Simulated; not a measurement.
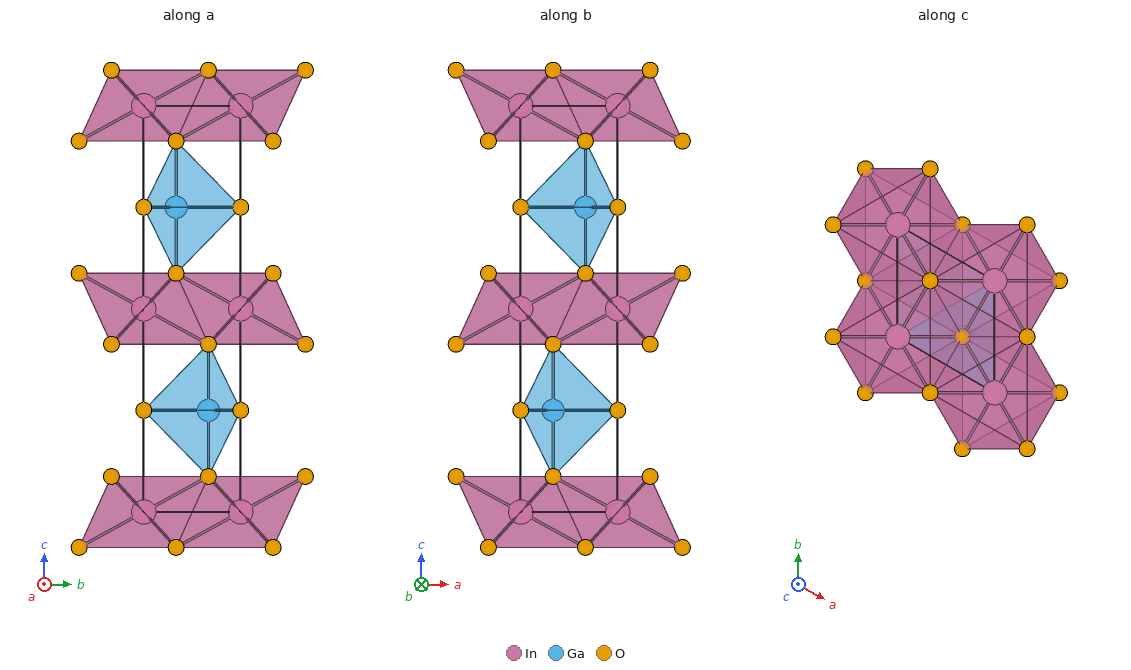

A polyhedral rendering, viewed along the a axis, along the b axis and along the c axis. The box is the conventional unit cell; atoms on or close to its faces, edges and corners are drawn wherever they repeat. Some neighbours outside the box are added.

Sticks mark Ga–O up to 2.44 Å, In–O up to 2.70 Å (cut-off distances).

The composition is InGaO3.

What is the coordination of In?

Answer. Six O in a distorted octahedral arrangement.

How is Ga coordinated?

Answer. Each Ga has five O in a trigonal bipyramidal arrangement.

What is the topology of the bonding, in broad terms?

Answer. The bonds build a three-dimensional framework.

What polyhedra appear, and what do they share?

Answer. The polyhedra are GaO5 trigonal bipyramids and InO6 octahedra; they share corners and edges.

It goes back to a structure as deposited in the Crystallography Open Database. This is the structure after a relaxation with DFT PBE, scalar-relativistic, plane waves, PAW.

The PBE cell relaxation behind this (10 atoms in its input) needed 34 s of wall time on 2 threads of Arm Neoverse V2. Launch command: `dft run input.yaml --threads 2 --pin off --max-ram 5120MiB --backend cpu --events-out ev --progress --plain --runs-dir out`. The host was shared, so the time is rough. The program was a development build.
